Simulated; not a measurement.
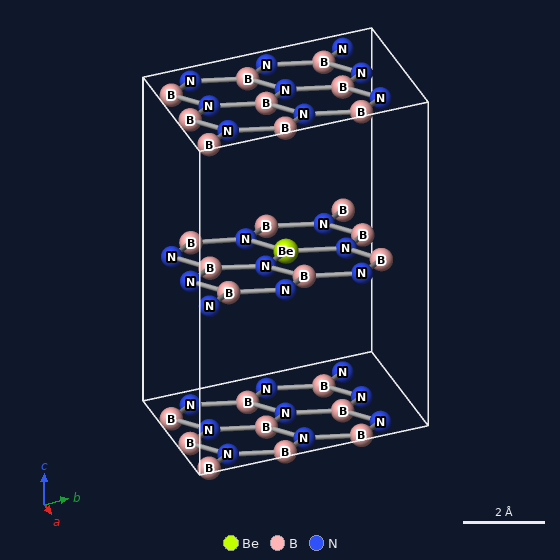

The figure gives a ball-and-stick picture of the atoms, viewed slightly off an axis. The wireframe shows the supercell. The host is BN, in a cell of 36 sites, and the cell carries a charge of -1.

Question: Spot the defect.

Answer: Beryllium on a boron site (a substitutional impurity). It is bonded to three N in a trigonal planar arrangement at about 1.5 Å.

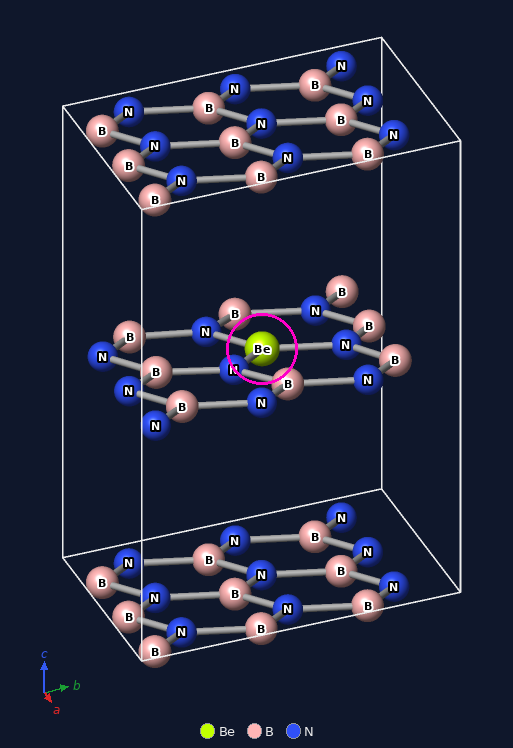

The same cell with a ring at the defect's site.

The atoms were relaxed in the host's cell with the program, DFT PBE, scalar-relativistic, plane waves, PAW.

Run time: the PBE relaxation behind this (36 atoms in its input) needed 26 s of wall time on 4 threads of Arm Neoverse V2, with a peak memory of 1.3 GiB. The machine was shared with other jobs. The program was a development build.
